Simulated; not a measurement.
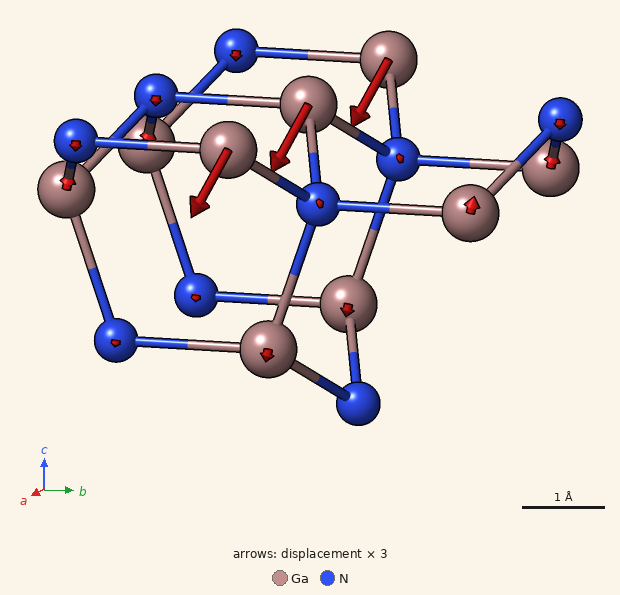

This is a constrained relaxation of a slab of composition GaN (cut from the P6_3mc phase). The starting structure is drawn; red arrows show the displacements, 3 times their true length.

The picture is a ball-and-stick view of the atoms within 4.2 Å of the atom that moves most (axes of the 3 × 1 repeat of the cell, outlined in the plane, without the vacuum), seen slightly off an axis.

Case: clean slab, lower half held. The slab is the (1 0 0) face of GaN. 6 atoms are held fixed.

These are results of DFT PBEsol, scalar-relativistic, plane waves, PAW, not measurements. (plane-wave cutoff 420 eV; k-point mesh 8 × 5 × 1; occupations gaussian; smearing width 0.05 eV; no spin polarisation; dipole correction; atoms relaxed in a fixed cell; force threshold 0.03 eV/Å; at most 70 steps)

### Which element moves most?

Gallium: up to 0.34 Å, against 0.05 Å for nitrogen.

### What happened in the run?

After 5 geometry steps the energy has fallen by 0.537 eV per cell of the calculation. Largest force component left free by the constraints: 2.1 eV/Å at the start, 0.0073 eV/Å at the end. The largest move is that of a Ga atom, 0.34 Å at 29° to the normal (−c side). By element the largest moves are Ga 0.34 Å, N 0.05 Å. The cell stays as it was. Some distances before and after: Ga–N 1.953 → 1.812 Å, Ga–N 1.946 → 2.038 Å, Ga–N 1.946 → 1.895 Å, Ga–N 1.946 → 1.924 Å. Bond angles that change, for instance: Ga–N–Ga 109.7° → 99.1°, N–Ga–N 109.2° → 118.5°, Ga–N–Ga 109.2° → 115.2°.

Run time: a run of the PBEsol relaxation behind this (12 atoms in its input) took 2.9 min of wall time on 2 threads of Arm Neoverse V1, with a peak memory of 0.8 GiB. Launch command: `dft run input.yaml --threads 2 --pin off --max-ram 5120MiB --backend cpu --events-out ev --progress --plain --runs-dir out`. The host was shared, so the time is rough. The program was a development build.
